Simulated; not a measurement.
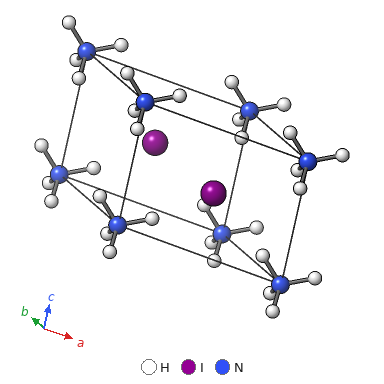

System: H₄IN, space group Imm2 (No. 44). The picture shows the cell.

Input file:
```
crystal:
  lattice:
    - [-2.6144578994, 3.590421073, 2.4704568322]
    - [2.6144578994, -3.590421073, 2.4704568322]
    - [2.6144578994, 3.590421073, -2.4704568322]
  atoms:
    - { symbol: H, position: [0.8702365169, 0.0307016637, 0.1604651469] }
    - { symbol: H, position: [0.8702365169, 0.70977137, 0.8395348531] }
    - { symbol: H, position: [0.22678754, 0.109077585, 0.117709955] }
    - { symbol: H, position: [0.99136763, 0.109077585, 0.882290045] }
    - { symbol: I, position: [0.4999059818, -9.40182e-05, 0.5] }
    - { symbol: "N", position: [0.9924668345, 0.9924668345, 0.0] }
kpoints:
  mp_grid: { grid: [6, 6, 6] }
hamiltonian:
  xc: r2scan
scf:
  occupations: { method: fixed }
dielectric: {}
```

Run as:
```bash
dft run input.yaml --threads 4 --pin off --max-ram 5529MiB --backend cpu --events-out ev --progress --plain --runs-dir out
```

Calculation: Born effective charges by linear response at the zone centre, in units of the proton charge, Cartesian axes of the given cell; DFT, r2SCAN, plane waves, PAW. Level: r2SCAN, no spin polarisation.

periodic directions 3; potentials PAW; wave cutoff 500 eV; k mesh 6×6×6.

Describe the result: the mean Born effective charge of each atom. The cases: H 1; H 2; H 3; H 4; I; N.

The largest in size is that of I, −1.16 e, and the charges add up to 0.00 e. H 1 and H 2 are equally anisotropic; for H 1: its diagonal components run from 0.24 to 0.80 e.

```json
{"atom": "H 1", "mean Born effective charge (e)": "0.58", "Born charge xx (e)": "0.803", "Born charge zz (e)": "0.685"}
{"atom": "H 2", "mean Born effective charge (e)": "0.58", "Born charge xx (e)": "0.803", "Born charge zz (e)": "0.685"}
{"atom": "H 3", "mean Born effective charge (e)": "0.47", "Born charge xx (e)": "0.318", "Born charge zz (e)": "0.314"}
{"atom": "H 4", "mean Born effective charge (e)": "0.47", "Born charge xx (e)": "0.318", "Born charge zz (e)": "0.314"}
{"atom": "I", "mean Born effective charge (e)": "-1.16", "Born charge xx (e)": "-1.183", "Born charge zz (e)": "-1.150"}
{"atom": "N", "mean Born effective charge (e)": "-0.92", "Born charge xx (e)": "-1.060", "Born charge zz (e)": "-0.847"}
```

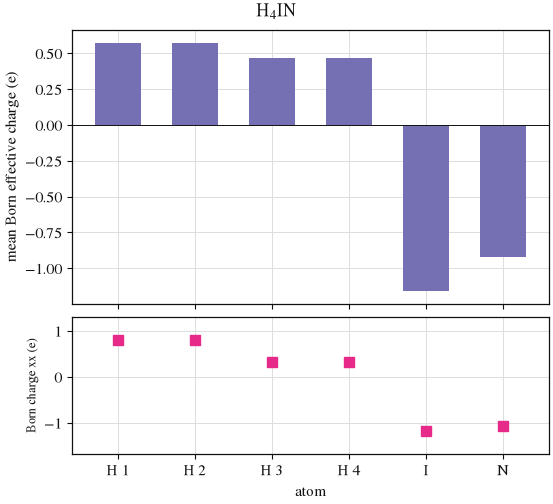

Run time: the run behind this (6 atoms in its input) took 2.1 min of wall time on 4 threads of Arm Neoverse V1, with a peak memory of 1.9 GiB. The host was shared, so the time is rough. The program was a development build.
